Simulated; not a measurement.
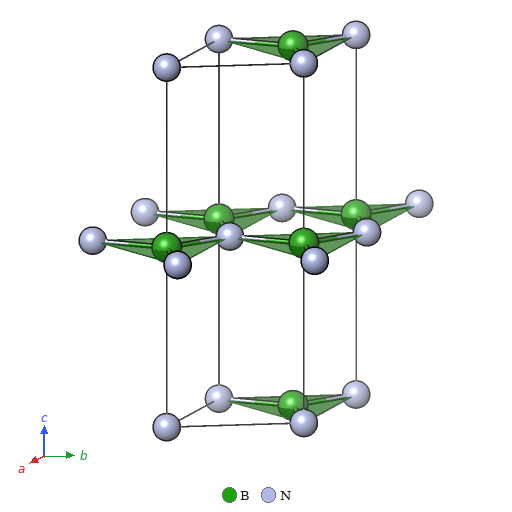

System: BN, space group P-6m2 (No. 187). The picture shows the cell.

Structure:
```
CELL_PARAMETERS angstrom
2.51000 0.00000 0.00000
-1.25500 2.17372 0.00000
0.00000 0.00000 6.69000
ATOMIC_POSITIONS crystal
B 0.00000 0.00000 0.50000
B 0.33333 0.66667 0.00000
N 0.00000 0.00000 0.00000
N 0.66667 0.33333 0.50000
```

Calculation: all atoms of one element of a crystal moved along a line, all else fixed, by plane-wave density functional theory with PAW datasets, free energies less that of the undisturbed cell, pressure positive in compression; scalar-relativistic. Level: PBE with D3(BJ), no spin polarisation.

```
       setting                                        value
   wave cutoff                                       420 eV
        k mesh                                      12×12×4
   occupations                                     Gaussian
smearing width                                      0.05 eV
       k shift                       (0, 0, 0) (mesh steps)
         start                                     as given
 moved element                                            N
     direction  (0.7071, 0.7071, 0) (Cartesian unit vector)
```

What does the calculation give for the energy change, force along the direction (sum over moved atoms) and pressure against displacement? The displacement takes the values −0.200, −0.150, −0.100, −0.050, 0.000, 0.050, 0.100, 0.150, 0.175, 0.200 Å.

The energy rises on both sides of the starting structure, which is therefore the lowest of these points. The energy change is 1.91 eV/cell at displacement −0.200 Å and 1.40 eV/cell at 0.200 Å; the lowest computed point is at displacement 0.000 Å (0.00 eV/cell). The force along the direction (sum over moved atoms) falls from 20.9 eV/Å at displacement −0.200 Å to −12.8 eV/Å at 0.200 Å, and changes sign near 0.000 Å. The pressure goes from 16.4 GPa at displacement −0.200 Å to 11.6 GPa at 0.200 Å, not monotonically, with a low of −1.2 GPa at 0.000 Å, and changes sign near −0.054 Å and 0.056 Å. The harmonic force constant k (E = k x²/2 near the start) is 81.4 eV/Å².

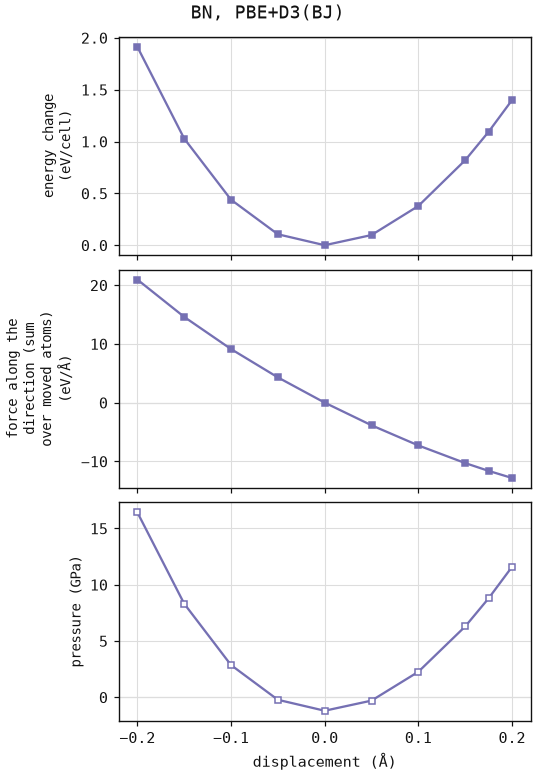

Note: reference crystal is not relaxed.

Cost: 10 of the runs behind this (PBE+D3(BJ) single point; inputs of 4 atoms) needed 1.2 to 4.6 s of wall time each (median 3.9 s), on one thread (processor not recorded). The program was a development build.
